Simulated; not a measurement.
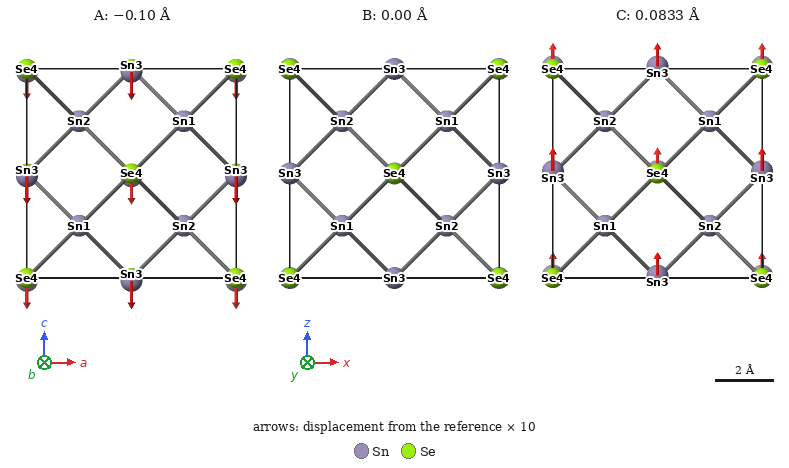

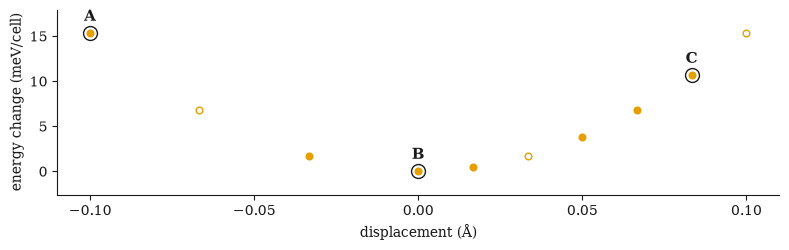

A scan of a crystal of Sn3Se (Fm-3m): Sn3 (one in each cell of 4 atoms) is moved along Cartesian [0 0 1], all else fixed. The lettered frames are marked on the plot. Hollow markers are points alike by symmetry, not computed again. A ball-and-stick model of the conventional cell (4 times the calculation's cell), seen along the b axis. Red arrows: displacements from the reference. Lengths and directions refer to the drawn axes.

Level of theory: DFT PBEsol, scalar-relativistic, plane waves, PAW. Set-up: plane-wave cutoff 420 eV; k-point mesh 12 × 12 × 12; occupations gaussian; smearing width 0.15 eV; no spin polarisation. Energies (free energies at the smearing named) are counted from the relaxed crystal.

Question: Describe the profile.

Answer: The lowest computed point lies at the displacement 0.00 Å (0.0 meV/cell). The end points stand at 15.3 meV/cell (−0.10 Å) and 15.3 meV/cell (0.10 Å). A fit over the points gives a curvature at zero of about 3.1 eV/Å². The well is symmetric. At the highest point the shortest interatomic distance is 3.11 Å, against 3.17 Å in the reference. The distortion takes the space group from Fm-3m to I4mm.

Run times: 7 of the runs behind this (PBEsol single point; inputs of 4 atoms) took 6.7 to 32 s of wall time each (median 24 s), on one thread of Intel Xeon 6975P-C (Granite Rapids). Launch command: `dft run input.yaml --threads 1 --pin off --max-ram 2560MiB --backend cpu --events-out ev --progress --plain --runs-dir out`. The hosts were shared with other jobs. The program was a development build.
